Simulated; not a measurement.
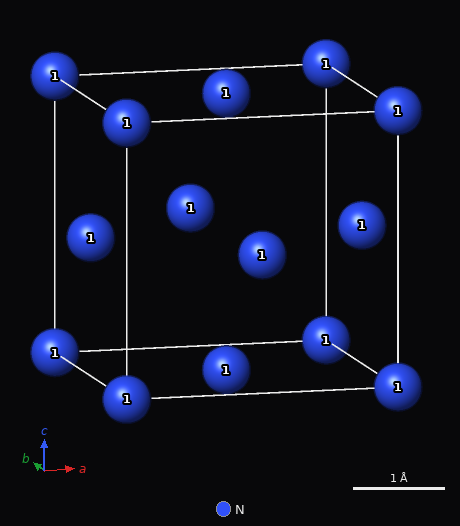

This is a symmetric starting cell of N. Style: ball-and-stick. Shown: the conventional cell (4 times the calculation's cell), slightly off an axis. Lengths and directions refer to the drawn axes.

The calculation used DFT PBE, scalar-relativistic, plane waves, PAW. Settings: plane-wave cutoff 420 eV; k-point mesh 22 × 22 × 22; occupations gaussian; smearing width 0.1 eV; no spin polarisation.

Change: All lengths are scaled by +3.6 % (volume +11.0 %), the atoms keeping their fractional coordinates. No relaxation follows. The starting cell wasn't computed here and needn't be at equilibrium, so the pressure needn't be due to the change alone.

Predict the response.

The space group stays Fm-3m (No. 225). The pressure is −13.5 GPa (not all of it need come from the change, since the unchanged cell can be under pressure at this level too). All forces vanish by symmetry.

The changed structure in the same view:

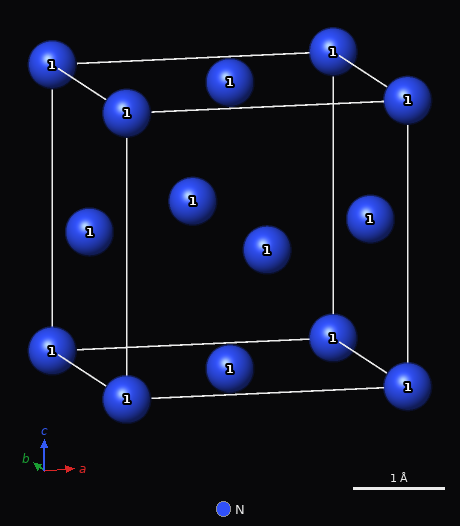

Time and hardware: the PBE single point behind this took 4.5 s (wall time) on one thread (processor not recorded). Command: `dft run input.yaml --threads 1 --pin off --max-ram 1331MiB --backend cpu --events-out ev --progress --plain --runs-dir out`. The program was a development build.
